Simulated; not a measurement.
## Two runs on Mo

System: Mo (Im-3m, 1 atom in the cell).
Method of run A: DFT with r2SCAN, PAW plane waves, no spin polarisation.

The structure derives from an entry of the Crystallography Open Database. Text and figures count atoms from 1; the logs count them from 0 in places.

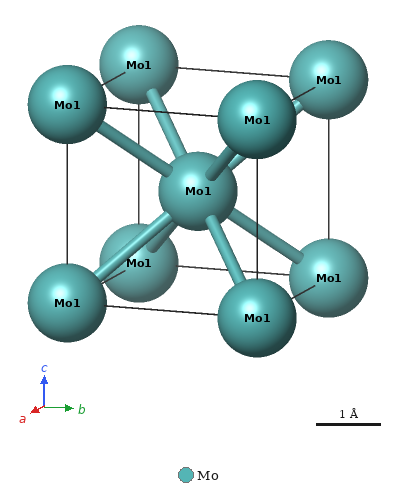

Fig. 1: The structure (ball-and-stick view of the cell 2 times as large as that of the calculation, set on its symmetry axes, seen slightly off an axis; atoms are numbered from 1 in the order of the input).

Input file, run A:
```yaml
crystal:
  lattice:
    - [-1.58932724, 1.58932724, 1.58932724]
    - [1.58932724, -1.58932724, 1.58932724]
    - [1.58932724, 1.58932724, -1.58932724]
  atoms:
    - { symbol: Mo, position: [0.0, 0.0, 0.0] }
  symmetry: { tolerance: 0.0003 }
kpoints:
  mp_grid: { grid: [8, 8, 8], shift: [0, 0, 0] }
magnetization:
  spin_polarized: false
scf:
  occupations: { method: fermi_dirac, width: 0.0238 }
hamiltonian:
  pseudopotentials: { kind: paw }
  xc: r2scan
basis:
  ecutwfc: 500
output:
  forces: true
  stress: true
  eigenvalues: true
```

Command:
```bash
dft run input.yaml --threads 1 --pin off --max-ram 2560MiB --backend cpu --events-out ev --progress --plain --runs-dir out
```

Hardware: 1 thread of Arm Neoverse V1, 24 GiB of memory available, shared host.

Output, shortened to warnings, some set-up lines, iterations and results (run A):
```
Basis set: ecut = 500 eV, 381 PW (Γ), exchange–correlation on 96×96×96 points (64 copies of the dense FFT grid, shifted against one another)
Symmetry: 48 space group operations
k-points: 29 of 512
Initial density: superposition of atomic densities (neutral atoms: chi_scale 0, normalization atom), corrected by the library's trained network
[...]
SCF iter   1: F=—  HF=-4967.572590 eV  |F-HF|=—  |Δ(HF+E_count)|=         —  Δρ=1.12e-2  dr2=1.83e-2  dr2_τ=2.17e-2  ethr=1.77e-3  ⟨swp⟩=5.9  Hψ=2012  notcnv=0
SCF iter   2: F=—  HF=-4967.570357 eV  |F-HF|=—  |Δ(HF+E_count)|=   2.23e-3  Δρ=3.49e-3  dr2=3.69e-4  dr2_τ=8.09e-4  ethr=1.31e-4  ⟨swp⟩=2.9  Hψ=844  notcnv=0  defer=4
SCF iter   3: F=—  HF=-4967.570663 eV  |F-HF|=—  |Δ(HF+E_count)|=   3.06e-4  Δρ=1.73e-3  dr2=9.95e-5  dr2_τ=2.35e-5  ethr=2.63e-6  ⟨swp⟩=1.2  Hψ=344  notcnv=0  defer=4
SCF iter   4: F=—  HF=-4967.570765 eV  |F-HF|=—  |Δ(HF+E_count)|=   1.02e-4  Δρ=6.76e-5  dr2=3.81e-7  dr2_τ=6.93e-8  ethr=7.10e-7  ⟨swp⟩=3.0  Hψ=540  notcnv=0  defer=4
SCF iter   5: F=-4967.570765 eV  HF=-4967.570765 eV  |F-HF|=2.27e-10  |Δ(HF+E_count)|=   4.66e-8  Δρ=9.27e-6  dr2=8.75e-9  dr2_τ=1.79e-9  ethr=2.72e-9  ⟨swp⟩=2.0  Hψ=473  …
SCF iter   6: F=-4967.570765 eV  HF=-4967.570765 eV  |F-HF|=9.73e-11  |Δ(HF+E_count)|=   2.28e-9  Δρ=1.25e-6  dr2=2.08e-10  dr2_τ=3.14e-11  ethr=6.25e-11  ⟨swp⟩=2.4  Hψ=1103  …
SCF 1 converged in 6 iterations: F = -4967.570765 eV  dr2 = 2.08e-10
SCF converged after 6 iterations
Free energy (F): -4967.570765 eV
Harris-Foulkes:  -4967.570765 eV  (|F-HF|=9.73e-11)
Internal energy: -4967.568947 eV  (E = F + TS)
E sigma→0 (E₀):  -4967.569856 eV
Entropy (-TS):   -0.001818 eV (-1.818 meV/atom)
Fermi energy:    20.289719 eV
--- Per-component energies (eV) ---
  E_band       = -76.711606
  E_kinetic    = 438.578552
  E_local      = -799.752446  (includes V_loc(G=0)·N_el)
  E_nonlocal   = 141.786701
  E_hartree    = 262.804151
  E_xc         = -178.178738
  E_vxc        = -255.735973  (∫ρ·V_xc dr)
  E_paw        = -3216.946443  (= ΣΔE_a)
  E_vpaw       = -144.120871  (= ΣTr[D̂ρ^β])
  E_aug_tail   = 0.000003  (compensation charges beyond the density's cutoff)
  E_vtau       = 16.923688  (kinetic-family band-sum trace: ∫τ·v_τ [+ j·A + Jᵃ·Aᵃ] dr)
  E_ewald      = -1615.639522
  E_core_change = -0.221204  (= ΣΔE_core)
  E_smearing   = -0.001818  (= −TS)
  E_closure    = 0.000000  (closes the sum)
  Σ components = -4967.570765   (vs F -4967.570765, Δ=0.00e0)
--- Forces (eV/Å), atoms counted from 1 ---
  atom   1  Mo    -0.00000000     0.00000000    -0.00000000
  max |Σ_I F_I| component: 4.72e-32 eV/Å
--- Stress (GPa, compression-positive) ---
       -5.581900       0.000000       0.000000
        0.000000      -5.581900      -0.000000
       -0.000000       0.000000      -5.581900
  P = ⅓ Tr σ = -5.5819 GPa (-55.819 kbar)
```

The input of run B differs as follows (lines with − go, lines with + come):
```diff
-    - { symbol: Mo, position: [0.0, 0.0, 0.0] }
+    - { symbol: Mo, position: [0.0, 0.0, 0.0], spin: 0.2 }
-  spin_polarized: false
+  spin_polarized: true
```

What does this change do to the results?

The energy is the same within 0.01 meV per atom. With spin allowed, the absolute moment of the cell comes to 0.00 μB. The SCF takes 14 iterations against 6. The two runs start from different initial densities, which also moves the count.

Output, shortened to warnings, some set-up lines, iterations and results (run B):
```
WARN: the starting moments were not kept: the SCF closed with an absolute magnetisation of 4.9e-6 μB, where they sum to 0.2 μB in size (1 site). That is at most 0.1 of that sum. Measured as dr2_m measures the in/out step, that magnetisation stands 7.0e-12 eV from none, at or under the dr2_threshold of 1.0e-7 eV: it is no larger than a step whose dr2_m would equal this threshold. The system may …
Basis set: ecut = 500 eV, 381 PW (Γ), exchange–correlation on 96×96×96 points (64 copies of the dense FFT grid, shifted against one another)
Symmetry: 48 space group operations
k-points: 29 of 512
Initial density: superposition of atomic densities (chi_scale 0.1, normalization cell)
[...]
SCF iter   1: F=—  HF=-4968.245189 eV  |F-HF|=—  |Δ(HF+E_count)|=         —  Δρ=5.49e-2 (↑5.49e-2 ↓4.76e-2)  dr2=1.73e0  dr2_τ=1.73e-2  dr2_m=5.52e-3  M=0.048 μB ∫|m|=0.048 …
SCF iter   2: F=—  HF=-4967.631798 eV  |F-HF|=—  |Δ(HF+E_count)|=   6.13e-1  Δρ=2.96e-2 (↑2.96e-2 ↓2.59e-2)  dr2=4.24e-1  dr2_τ=8.47e-3  dr2_m=1.97e-3  M=0.049 μB ∫|m|=0.049 …
SCF iter   3: F=—  HF=-4967.550392 eV  |F-HF|=—  |Δ(HF+E_count)|=   8.14e-2  Δρ=1.12e-2 (↑1.12e-2 ↓1.10e-2)  dr2=2.71e-2  dr2_τ=1.02e-3  dr2_m=1.09e-4  M=0.041 μB ∫|m|=0.041 …
SCF iter   4: F=—  HF=-4967.563370 eV  |F-HF|=—  |Δ(HF+E_count)|=         —  Δρ=6.95e-3 (↑6.95e-3 ↓6.63e-3)  dr2=8.86e-3  dr2_τ=3.63e-4  dr2_m=2.68e-4  M=0.009 μB ∫|m|=0.009 …
SCF iter   5: F=—  HF=-4967.566214 eV  |F-HF|=—  |Δ(HF+E_count)|=   2.84e-3  Δρ=5.08e-3 (↑5.08e-3 ↓4.69e-3)  dr2=4.71e-3  dr2_τ=1.68e-4  dr2_m=1.38e-4  M=0.006 μB ∫|m|=0.006 …
[... 5 lines ...]
SCF iter  11: F=—  HF=-4967.570765 eV  |F-HF|=—  |Δ(HF+E_count)|=   9.35e-7  Δρ=7.53e-6 (↑7.53e-6 ↓3.13e-6)  dr2=5.88e-9  dr2_τ=2.40e-10  dr2_m=2.96e-9  M=0.000 μB ∫|m|=0.000 …
SCF iter  12: F=—  HF=-4967.570765 eV  |F-HF|=—  |Δ(HF+E_count)|=   1.51e-8  Δρ=3.03e-6 (↑2.51e-6 ↓3.03e-6)  dr2=3.36e-10  dr2_τ=5.59e-11  dr2_m=1.02e-9  M=0.000 μB …
SCF iter  13: F=—  HF=-4967.570765 eV  |F-HF|=—  |Δ(HF+E_count)|=   9.17e-9  Δρ=9.99e-7 (↑9.99e-7 ↓9.44e-7)  dr2=2.61e-11  dr2_τ=8.69e-12  dr2_m=1.15e-10  M=0.000 μB …
SCF iter  14: F=-4967.570765 eV  HF=-4967.570765 eV  |F-HF|=4.82e-11  |Δ(HF+E_count)|=   1.34e-9  Δρ=6.10e-7 (↑6.10e-7 ↓3.87e-7)  dr2=1.48e-10  dr2_τ=2.60e-12  dr2_m=6.61e-12 …
SCF 1 converged in 14 iterations: F = -4967.570765 eV  dr2 = 1.48e-10
WARN: the starting moments were not kept: the SCF closed with an absolute magnetisation of 4.9e-6 μB, where they sum to 0.2 μB in size (1 site). That is at most 0.1 of that sum. Measured as dr2_m measures the in/out step, that magnetisation stands 7.0e-12 eV from none, at or under the dr2_threshold …
this state was not tested for a lower state beside it, because the mixer in use, unlike msr1, does not test its closes by its own steps (another_mixer; see scf.mixing.algorithm and scf.lower_state_search)
SCF converged after 14 iterations
Magnetization: 0.0000 μB (7.0000 up, 7.0000 down)
Absolute magnetization: 0.0000 μB (∫|ρ↑−ρ↓|, with the PAW one-centre terms)
Spin contamination: 0.0000 ħ² per cell (⟨S²⟩ above its minimum at these occupations)
Per-site moments (μB) at R_I (Å): [(3.807160694735725e-6, 1.1355281559324513)]
Free energy (F): -4967.570765 eV
Harris-Foulkes:  -4967.570765 eV  (|F-HF|=4.82e-11)
Internal energy: -4967.568947 eV  (E = F + TS)
E sigma→0 (E₀):  -4967.569856 eV
Entropy (-TS):   -0.001818 eV (-1.818 meV/atom)
Fermi energy:    20.289717 eV
--- Per-component energies (eV) ---
  E_band       = -76.711655
  E_kinetic    = 438.578586
  E_local      = -799.752551  (includes V_loc(G=0)·N_el)
  E_nonlocal   = 141.786731
  E_hartree    = 262.804212
[...]
```

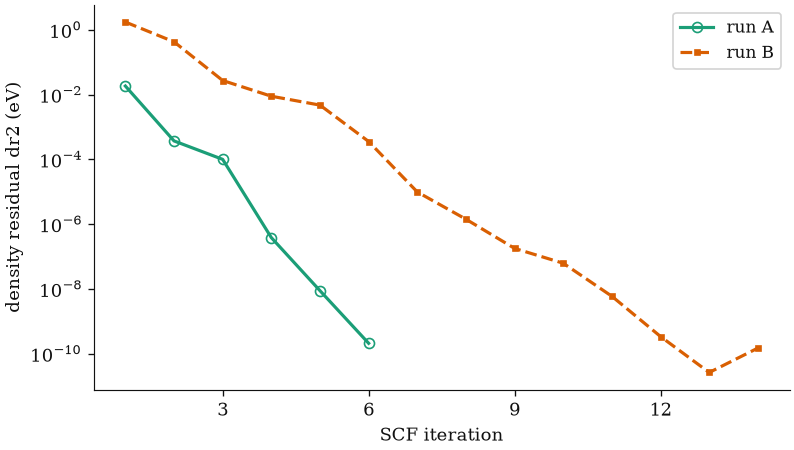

Fig. 2: Convergence of the two runs: density residual dr2 against the SCF iteration. Run A takes 6 iterations in all, and run B takes 14.

The two runs side by side:

| quantity | run A | run B |
| --- | --- | --- |
| outcome | converged | converged |
| free energy per atom (eV) | −4967.5708 | −4967.5708 |
| energy per atom, smearing taken to zero (eV) | −4967.5699 | −4967.5699 |
| pressure (GPa) | −5.58 | −5.58 |
| largest force (eV/Å) | 0.000 | 0.000 |
| SCF iterations | 6 | 14 |
| irreducible k-points | 29 | 29 |
| plane waves at Γ | 381 | 381 |
| net moment of the cell (μB) | – | 0.00 |
| absolute moment of the cell (μB) | – | 0.00 |
| wall time (shared host) | 1.4 s | 3.9 s |

For both runs: The cell is under a tension of 5.6 GPa at this level, so it is not at its volume of zero pressure. For run B: Warnings: starting moments were lost or changed; no lower state was ruled out.
